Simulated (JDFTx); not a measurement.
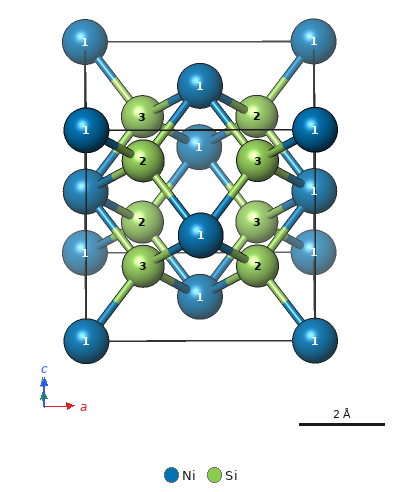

**Figure 1.** The input geometry (ball-and-stick view of the cell 4 times as large as that of the calculation, set on its symmetry axes, seen at an oblique angle; atoms are numbered from 1 in the order of the input). An atom can appear more than once, as a periodic image. Near neighbours in the periodic cell (some may lie outside the picture): Ni has 8 Si at 2.34 Å; Si has 4 Ni at 2.34 Å.

# NiSi$_{2}$: single-point calculation at one volume of an equation of state

System: NiSi$_{2}$ (Fm-3m, 3 atoms in the cell).
Method: Kohn-Sham DFT of a periodic cell, PBEsol, PseudoDojo-SR-PBEsol-0.4.1-standard, spin-polarised (JDFTx 1.7.0 (patched build)).

The structure derives from an entry of the Crystallography Open Database. It belongs to a series of runs on one base structure; here: volume scaled by 1.0.

## Output
```
*************** JDFTx 1.7.0 (patched build) ***************

Input parsed successfully to the following command list (including defaults):
[... the input with its defaults ...]

---------- Setting up symmetries ----------

Found 48 point-group symmetries of the bravais lattice
Found 48 space-group symmetries with basis
Applied RMS atom displacement 0 bohrs to make symmetries exact.

---------- Initializing the Grid ----------
R =
[            0      5.10793      5.10793  ]
[      5.10793            0      5.10793  ]
[      5.10793      5.10793            0  ]
unit cell volume = 266.541
G =
[  -0.615042   0.615042   0.615042  ]
[   0.615042  -0.615042   0.615042  ]
[   0.615042   0.615042  -0.615042  ]
Minimum fftbox size, Smin = [  68  68  68  ]
Chosen fftbox size, S = [  70  70  70  ]

---------- Initializing tighter grid for wavefunction operations ----------
R =
[            0      5.10793      5.10793  ]
[      5.10793            0      5.10793  ]
[      5.10793      5.10793            0  ]
unit cell volume = 266.541
G =
[  -0.615042   0.615042   0.615042  ]
[   0.615042  -0.615042   0.615042  ]
[   0.615042   0.615042  -0.615042  ]
Minimum fftbox size, Smin = [  48  48  48  ]
Chosen fftbox size, S = [  48  48  48  ]

---------- Exchange Correlation functional ----------
Initalized PBEsol GGA exchange.
Initalized PBEsol GGA correlation.

---------- Setting up pseudopotentials ----------
Width of ionic core gaussian charges (only for fluid interactions / plotting) set to 0

Reading pseudopotential file 'pseudo/Ni.upf':
  'Ni' pseudopotential, 'PBESOL' functional
  Generated using ONCVPSP code by D. R. Hamann
  18 valence electrons, 4 orbitals, 6 projectors, 1001 radial grid points, with lMax = 2
    3S    l: 0   occupation:  2.0   eigenvalue: -4.070998
    3P    l: 1   occupation:  6.0   eigenvalue: -2.618562
    3D    l: 2   occupation:  8.0   eigenvalue: -0.327098
    4S    l: 0   occupation:  2.0   eigenvalue: -0.208097
  Core radius for overlap checks: 1.60 bohrs.

Reading pseudopotential file 'pseudo/Si.upf':
  'Si' pseudopotential, 'PBESOL' functional
  Generated using ONCVPSP code by D. R. Hamann
  4 valence electrons, 2 orbitals, 6 projectors, 1001 radial grid points, with lMax = 2
    3S    l: 0   occupation:  2.0   eigenvalue: -0.395742
    3P    l: 1   occupation:  2.0   eigenvalue: -0.149099
  Core radius for overlap checks: 1.86 bohrs.

Initialized 2 species with 3 total atoms.

Folded 1 k-points by 9x9x9 to 729 k-points.

---------- Setting up k-points, bands, fillings ----------
Reduced to 35 k-points under symmetry.
Computing the number of bands and number of electrons
Calculating initial fillings.
nElectrons:  26.000000   nBands: 20   nStates: 70

----- Setting up reduced wavefunction bases (one per k-point) -----
average nbasis = 4367.711 , ideal nbasis = 4366.695

---------- Setting up ewald sum ----------
Optimum gaussian width for ewald sums = 2.168338 bohr.
Real space sum over 1331 unit cells with max indices [  5  5  5  ]
Reciprocal space sum over 3375 terms with max indices [  7  7  7  ]

---------- Allocating electronic variables ----------
Initializing wave functions:  linear combination of atomic orbitals
Note: number of bands (20) exceeds available atomic orbitals (18)
Ni (M=1) pseudo-atom majority spin occupations:   s ( 1 0.5 )  p ( 3 )  d ( 5 )
Ni (M=1) pseudo-atom minority spin occupations:   s ( 1 0 )  p ( 3 )  d ( 4.5 )
Si pseudo-atom occupations:   s ( 2 )  p ( 2 )
	FillingsUpdate:  mu: +1.017930083  nElectrons: 26.000000  magneticMoment: [ Abs: 0.04330  Tot: +0.03679 ]
LCAOMinimize: Iter:   0  F: -169.2231889105020457  |grad|_K:  7.335e-03  alpha:  1.000e+00
	FillingsUpdate:  mu: +1.017515458  nElectrons: 26.000000  magneticMoment: [ Abs: 0.04805  Tot: +0.04504 ]
LCAOMinimize: Iter:   1  F: -169.2835466930545749  |grad|_K:  7.203e-03  alpha:  3.986e-02  linmin: -2.930e-02  cgtest:  9.759e-01
LCAOMinimize: 	Wrong curvature in test step, increasing alphaT to 1.195944e-01.
[... 70 lines of inner loops ...]
	FillingsUpdate:  mu: +0.756651169  nElectrons: 26.000000  magneticMoment: [ Abs: 0.05510  Tot: +0.05414 ]
LCAOMinimize: Iter:  30  F: -171.6893304107249207  |grad|_K:  6.725e-03  alpha: -5.928e+00  linmin: -2.297e-01  cgtest:  8.667e-01
LCAOMinimize: Encountered beta<0, resetting CG.
LCAOMinimize: None of the convergence criteria satisfied after 30 iterations.

-------- Electronic minimization -----------
Will mix electronic density at each iteration.
	FillingsUpdate:  mu: +0.756651169  nElectrons: 26.000000  magneticMoment: [ Abs: 0.05510  Tot: +0.05414 ]
	FillingsUpdate:  mu: +0.656654357  nElectrons: 26.000000  magneticMoment: [ Abs: 0.05510  Tot: +0.05414 ]
SCF: Cycle:  0   F: -160.736772846388305   dF: +1.095e+01   |Residual|: 2.417e+00   |deigs|: 1.554e-01
	FillingsUpdate:  mu: +0.419163470  nElectrons: 26.000000  magneticMoment: [ Abs: 0.09955  Tot: +0.09766 ]
SCF: Cycle:  1   F: -167.999427074822279   dF: -7.263e+00   |Residual|: 1.968e+00   |deigs|: 8.198e-01
	FillingsUpdate:  mu: +0.434005603  nElectrons: 26.000000  magneticMoment: [ Abs: 0.05177  Tot: +0.05175 ]
SCF: Cycle:  2   F: -170.401261759532787   dF: -2.402e+00   |Residual|: 1.052e+00   |deigs|: 3.989e-01
	FillingsUpdate:  mu: +0.472229340  nElectrons: 26.000000  magneticMoment: [ Abs: 0.02987  Tot: +0.02916 ]
SCF: Cycle:  3   F: -171.948850755438031   dF: -1.548e+00   |Residual|: 2.172e-01   |deigs|: 1.925e-01
	FillingsUpdate:  mu: +0.467888520  nElectrons: 26.000000  magneticMoment: [ Abs: 0.02787  Tot: +0.02752 ]
SCF: Cycle:  4   F: -171.920076219499350   dF: +2.877e-02   |Residual|: 2.475e-01   |deigs|: 9.533e-03
	FillingsUpdate:  mu: +0.469111339  nElectrons: 26.000000  magneticMoment: [ Abs: 0.02859  Tot: +0.02816 ]
SCF: Cycle:  5   F: -171.936911142640213   dF: -1.683e-02   |Residual|: 2.343e-01   |deigs|: 2.876e-03
	FillingsUpdate:  mu: +0.507003843  nElectrons: 26.000000  magneticMoment: [ Abs: 0.00790  Tot: +0.00438 ]
SCF: Cycle:  6   F: -171.977607366331171   dF: -4.070e-02   |Residual|: 2.226e-01   |deigs|: 6.022e-02
	FillingsUpdate:  mu: +0.499273927  nElectrons: 26.000000  magneticMoment: [ Abs: 0.00404  Tot: +0.00136 ]
SCF: Cycle:  7   F: -172.032869412381018   dF: -5.526e-02   |Residual|: 1.383e-01   |deigs|: 1.016e-02
	FillingsUpdate:  mu: +0.499377254  nElectrons: 26.000000  magneticMoment: [ Abs: 0.00407  Tot: +0.00137 ]
SCF: Cycle:  8   F: -172.032471534649972   dF: +3.979e-04   |Residual|: 1.392e-01   |deigs|: 6.303e-04
	FillingsUpdate:  mu: +0.499239662  nElectrons: 26.000000  magneticMoment: [ Abs: 0.00398  Tot: +0.00123 ]
SCF: Cycle:  9   F: -172.033341613062760   dF: -8.701e-04   |Residual|: 1.374e-01   |deigs|: 2.232e-04
	FillingsUpdate:  mu: +0.482691998  nElectrons: 26.000000  magneticMoment: [ Abs: 0.00474  Tot: +0.00329 ]
SCF: Cycle: 10   F: -172.052578778201905   dF: -1.924e-02   |Residual|: 7.746e-02   |deigs|: 2.395e-02
	FillingsUpdate:  mu: +0.484415645  nElectrons: 26.000000  magneticMoment: [ Abs: 0.00219  Tot: -0.00011 ]
SCF: Cycle: 11   F: -172.056798197345245   dF: -4.219e-03   |Residual|: 7.048e-02   |deigs|: 2.823e-03
	FillingsUpdate:  mu: +0.484128363  nElectrons: 26.000000  magneticMoment: [ Abs: 0.00195  Tot: +0.00012 ]
SCF: Cycle: 12   F: -172.055833543240539   dF: +9.647e-04   |Residual|: 7.151e-02   |deigs|: 4.768e-04
	FillingsUpdate:  mu: +0.488390135  nElectrons: 26.000000  magneticMoment: [ Abs: 0.00394  Tot: +0.00021 ]
SCF: Cycle: 13   F: -172.062928032904381   dF: -7.094e-03   |Residual|: 1.744e-02   |deigs|: 6.524e-03
	FillingsUpdate:  mu: +0.490141762  nElectrons: 26.000000  magneticMoment: [ Abs: 0.00181  Tot: +0.00025 ]
SCF: Cycle: 14   F: -172.063497678118665   dF: -5.696e-04   |Residual|: 6.384e-03   |deigs|: 2.887e-03
	FillingsUpdate:  mu: +0.489848120  nElectrons: 26.000000  magneticMoment: [ Abs: 0.00105  Tot: +0.00010 ]
SCF: Cycle: 15   F: -172.063531799090697   dF: -3.412e-05   |Residual|: 4.935e-03   |deigs|: 3.622e-04
	FillingsUpdate:  mu: +0.489749606  nElectrons: 26.000000  magneticMoment: [ Abs: 0.00070  Tot: +0.00000 ]
SCF: Cycle: 16   F: -172.063538002218195   dF: -6.203e-06   |Residual|: 4.059e-03   |deigs|: 1.564e-04
	FillingsUpdate:  mu: +0.489761680  nElectrons: 26.000000  magneticMoment: [ Abs: 0.00072  Tot: +0.00001 ]
SCF: Cycle: 17   F: -172.063537763886558   dF: +2.383e-07   |Residual|: 4.379e-03   |deigs|: 1.689e-05
	FillingsUpdate:  mu: +0.489549978  nElectrons: 26.000000  magneticMoment: [ Abs: 0.00022  Tot: +0.00001 ]
SCF: Cycle: 18   F: -172.063546789386919   dF: -9.026e-06   |Residual|: 3.433e-04   |deigs|: 3.882e-04
	FillingsUpdate:  mu: +0.489584385  nElectrons: 26.000000  magneticMoment: [ Abs: 0.00006  Tot: +0.00002 ]
SCF: Cycle: 19   F: -172.063546971005167   dF: -1.816e-07   |Residual|: 1.270e-04   |deigs|: 4.725e-05
	FillingsUpdate:  mu: +0.489583942  nElectrons: 26.000000  magneticMoment: [ Abs: 0.00004  Tot: +0.00000 ]
SCF: Cycle: 20   F: -172.063546988826999   dF: -1.782e-08   |Residual|: 2.472e-05   |deigs|: 1.122e-05
	FillingsUpdate:  mu: +0.489584744  nElectrons: 26.000000  magneticMoment: [ Abs: 0.00002  Tot: +0.00000 ]
SCF: Cycle: 21   F: -172.063546996718628   dF: -7.892e-09   |Residual|: 1.110e-05   |deigs|: 7.659e-06
	FillingsUpdate:  mu: +0.489584188  nElectrons: 26.000000  magneticMoment: [ Abs: 0.00001  Tot: +0.00000 ]
SCF: Cycle: 22   F: -172.063546998579824   dF: -1.861e-09   |Residual|: 3.154e-06   |deigs|: 6.002e-06
	FillingsUpdate:  mu: +0.489584121  nElectrons: 26.000000  magneticMoment: [ Abs: 0.00000  Tot: +0.00000 ]
SCF: Cycle: 23   F: -172.063546999238980   dF: -6.592e-10   |Residual|: 4.794e-06   |deigs|: 5.703e-06
	FillingsUpdate:  mu: +0.489584516  nElectrons: 26.000000  magneticMoment: [ Abs: 0.00000  Tot: +0.00000 ]
SCF: Cycle: 24   F: -172.063546999464393   dF: -2.254e-10   |Residual|: 1.996e-06   |deigs|: 7.356e-06
SCF: Converged (|Delta E|<1.000000e-09 for 2 iters).

Setting wave functions to eigenvectors of Hamiltonian

# Stress tensor in Cartesian coordinates [Eh/a0^3]:
[  3.24127e-05            0            0  ]
[            0  3.24127e-05            0  ]
[            0            0  3.24127e-05  ]

# Ionic positions in lattice coordinates:
ion Ni   0.000000000000000   0.000000000000000   0.000000000000000 1
ion Si   0.750000000000000   0.750000000000000   0.750000000000000 1
ion Si   0.250000000000000   0.250000000000000   0.250000000000000 1

# Forces in Cartesian coordinates:
force Ni   0.000000000000000  -0.000000000000000  -0.000000000000000 1
force Si   0.000000000000000   0.000000000000000  -0.000000000000000 1
force Si   0.000000000000000   0.000000000000000  -0.000000000000000 1

# Energy components:
   Eewald =      -92.8967319446008730
       EH =       71.7265731745835211
     Eloc =     -187.2572282429627819
      Enl =      -25.2216088154217388
      Exc =      -24.4253702385597791
 Exc_core =        4.1004720365708414
       KE =       81.9106280176114012
-------------------------------------
     Etot =     -172.0632660127794225
       TS =        0.0002809866849802
-------------------------------------
        F =     -172.0635469994643927

IonicMinimize: Iter:   0  F: -172.063546999464393  |grad|_K:  5.716e-36
IonicMinimize: Converged (|grad|_K<1.000000e-04).

#--- Lowdin population analysis ---
# oxidation-state Ni +0.567
# magnetic-moments Ni +0.000
# oxidation-state Si -0.109 -0.109
# magnetic-moments Si -0.000 -0.000

Dumping 'run.eigStats' ...
	eMin: -3.346143 at state 0 ( [ +0.000000 +0.000000 +0.000000 ] spin 1 )
	HOMO: +0.487612 at state 49 ( [ +0.000000 +0.222222 +0.333333 ] spin -1 )
	mu  : +0.489585
	LUMO: +0.491306 at state 5 ( [ +0.000000 +0.111111 +0.111111 ] spin 1 )
	eMax: +0.906412 at state 55 ( [ +0.000000 +0.333333 +0.444444 ] spin -1 )
	HOMO-LUMO gap: +0.003695
	Optical gap  : +0.015410 at state 40 ( [ +0.000000 +0.111111 +0.111111 ] spin -1 )
Done!
```

The run was set up as follows.

## Input file
```
lattice \
    0.0000000000     5.1079297149     5.1079297149 \
    5.1079297149     0.0000000000     5.1079297149 \
    5.1079297149     5.1079297149     0.0000000000
coords-type Lattice
ion Ni     0.0000000000     0.0000000000     0.0000000000 1
ion Si     0.7500000000     0.7500000000     0.7500000000 1
ion Si     0.2500000000     0.2500000000     0.2500000000 1

ion-species pseudo/Ni.upf
ion-species pseudo/Si.upf
elec-cutoff 49 392
elec-ex-corr gga-PBEsol
kpoint-folding 9 9 9
elec-smearing Fermi 0.0018374661
elec-n-bands 20
spintype z-spin
initial-magnetic-moments Ni 1
elec-initial-magnetization 1 no
electronic-SCF nIterations 100 energyDiffThreshold 1e-09
electronic-minimize nIterations 30 energyDiffThreshold 1e-7
forces-output-coords Cartesian

dump-name run.$VAR
dump End Ecomponents EigStats BandEigs Kpoints Forces Stress
```

Launched with:
```bash
jdftx -c 1 -i Si2Ni.in -o Si2Ni.out
```

## Results in brief

```json
{"quantity": "outcome", "value": "converged"}
{"quantity": "space group (tolerance 0.01 Å)", "value": "Fm-3m (225)"}
{"quantity": "electrons treated", "value": "26"}
{"quantity": "free energy", "value": "−4682.0876 eV"}
{"quantity": "Fermi energy", "value": "13.322 eV"}
{"quantity": "gap on the k-point mesh", "value": "none (metallic)"}
{"quantity": "net moment of the cell", "value": "0.00 μB"}
{"quantity": "integrated absolute moment", "value": "0.00 μB"}
{"quantity": "pressure", "value": "−0.95 GPa"}
{"quantity": "largest force (length of the vector)", "value": "under 0.001 eV/Å"}
{"quantity": "hardware", "value": "1 thread of Intel Xeon (Granite Rapids), 32 GiB of memory available, shared host"}
{"quantity": "wall time", "value": "6.3 min"}
{"quantity": "peak memory", "value": "0.42 GiB"}
```
